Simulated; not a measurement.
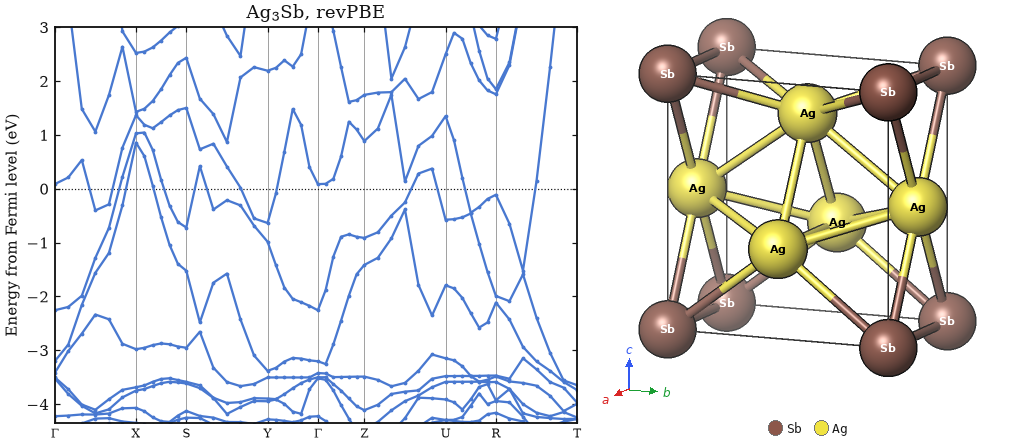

Band structure, beside the structure. Energies are counted from the Fermi level. The path runs straight from each named point to the next. The path has few k points, so lines between them are rough.

Calculation on Ag₃Sb, space group Pmm2, 4 atoms in the cell, a database entry, rescaled.

Method: DFT with revPBE, PAW plane waves, no spin polarisation, 6×9×5 k mesh, 420 eV cutoff, Methfessel-Paxton smearing of 0.066 eV.

Is there a gap at the Fermi level?

A metal: bands cross the Fermi level along this path.

The cell is at 12 GPa in this functional.

Timing: the run behind this (4 atoms in its input) took 38 s of wall time on 2 threads (processor not recorded). The program was a development build.
